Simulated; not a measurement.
System: rocksalt RbCl, space group Fm-3m, 2 atoms in the primitive cell, relaxed with r2SCAN; cubic a = 6.611 Å. Starting point: PBE, built-in PAW set, no spin polarisation, no spin-orbit coupling, 4×4×4 k mesh, 420 eV cutoff, fixed occupations. Many-body step: G0W0 with empty bands 117, screening cutoff 80 eV and frequency treatment contour deformation.

In PBE the smallest gap over these k points is 4.96 eV, with direct gaps of 4.96 eV at Γ, 6.32 eV at X and 7.88 eV at W.

**What does G0W0 give?**

Over the k points that were corrected, the smallest gap goes from 4.96 eV in PBE (direct at Γ) to 7.44 eV in G0W0 (direct at Γ), a change of +2.48 eV (+50 %). Counted from the valence top, the lowest empty level moves by +2.48 eV at Γ, +2.67 eV at X and +2.76 eV at W; over the 8 points that were corrected the shifts run from +2.48 to +2.76 eV: a spread of 0.28 eV on a mean of 2.64 eV, so one scissor shift describes this level only roughly. The quasiparticle weight (renormalisation factor) lies between 0.80 and 0.87 for the top filled and first empty levels.

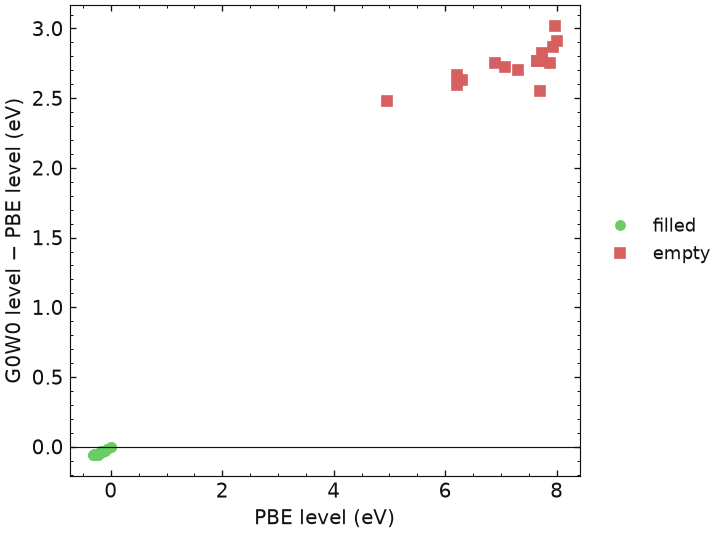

Change of each level from PBE to G0W0 against its PBE energy, both sets counted from their own valence top.

```
k point  PBE direct gap (eV)  G0W0 direct gap (eV)
      Γ                 4.96                  7.44
      X                 6.32                  9.01
      W                 7.88                 10.71
```

The k mesh is thin for GW. Bands, cutoffs and mesh are finite, so these values aren't at the basis limit.

The run behind this (2 atoms in its input) needed 2.1 s of wall time on 4 threads of AMD EPYC 9R45 (Zen 5), with a peak memory of 0.47 GiB. Launch command: `dft run input.yaml --threads 4 --pin off --max-ram 5529MiB --backend cpu --events-out ev --progress --plain --runs-dir out`. The host was shared, and the program was a development build.
